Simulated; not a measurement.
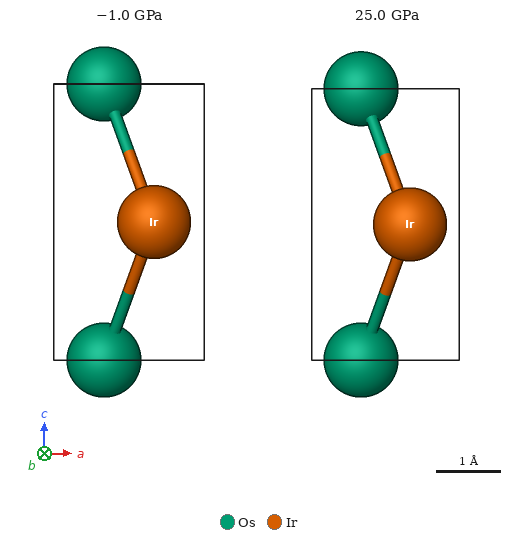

A crystal of IrOs (set up in P-6m2), relaxed (cell and atoms) at several target pressures. The picture shows the first and the last member. Style: ball-and-stick. Shown: the cell of the calculation, along the b axis.

Computed with an electronic-structure code: DFT r2SCAN, scalar-relativistic, plane waves, PAW. Set-up: plane-wave cutoff 500 eV; k-point mesh 18 × 18 × 10; occupations gaussian; smearing width 0.1 eV; no spin polarisation; cell and atoms relaxed; force threshold 0.008 eV/Å.

```json
{"pressure (GPa)": "−1.0", "volume (Å³/atom)": "14.141", "a (Å)": "2.737", "c (Å)": "4.359"}
{"pressure (GPa)": "0.0", "volume (Å³/atom)": "14.105", "a (Å)": "2.735", "c (Å)": "4.356"}
{"pressure (GPa)": "1.0", "volume (Å³/atom)": "14.070", "a (Å)": "2.732", "c (Å)": "4.352"}
{"pressure (GPa)": "4.0", "volume (Å³/atom)": "13.969", "a (Å)": "2.725", "c (Å)": "4.343"}
{"pressure (GPa)": "12.0", "volume (Å³/atom)": "?", "a (Å)": "?", "c (Å)": "?"}
{"pressure (GPa)": "25.0", "volume (Å³/atom)": "13.360", "a (Å)": "2.684", "c (Å)": "4.284"}
```

Question: Estimate the missing row from the others, and compare with the calculation.

Answer: Murnaghan's form V = V₀(1 + B′P/B₀)^(−1/B′), with V₀ = 14.105 Å³ from the row at zero pressure, fits the other rows with B₀ = 402 GPa and B′ = 4.89 (largest miss 0.001 Å³). At 12.0 GPa it gives 14.105 × (1 + 4.89 × 12.0/402)^(−1/4.89) = 13.717 Å³ per atom. The calculation gives 13.720 Å³/atom (a = 2.709 Å, c = 4.319 Å). The estimate is 0.003 Å³/atom too low. From the first member to the last: Os–Os 2.737 → 2.684 Å, Ir–Ir 2.737 → 2.684 Å, Ir–Os 2.692 → 2.644 Å.

The whole series:

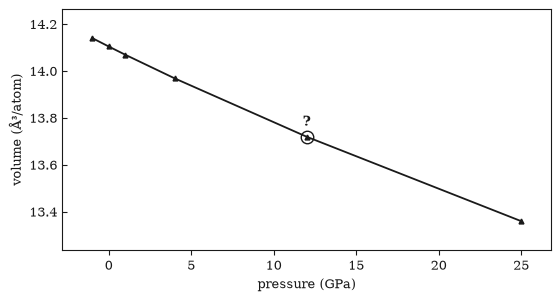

Cost: 6 of the runs behind this (inputs of 2 atoms) needed 78 s to 2.2 min of wall time each (median 1.8 min), on one thread (processor not recorded). Among them: r2SCAN cell relaxation, 2.2 min. The program was a development build.
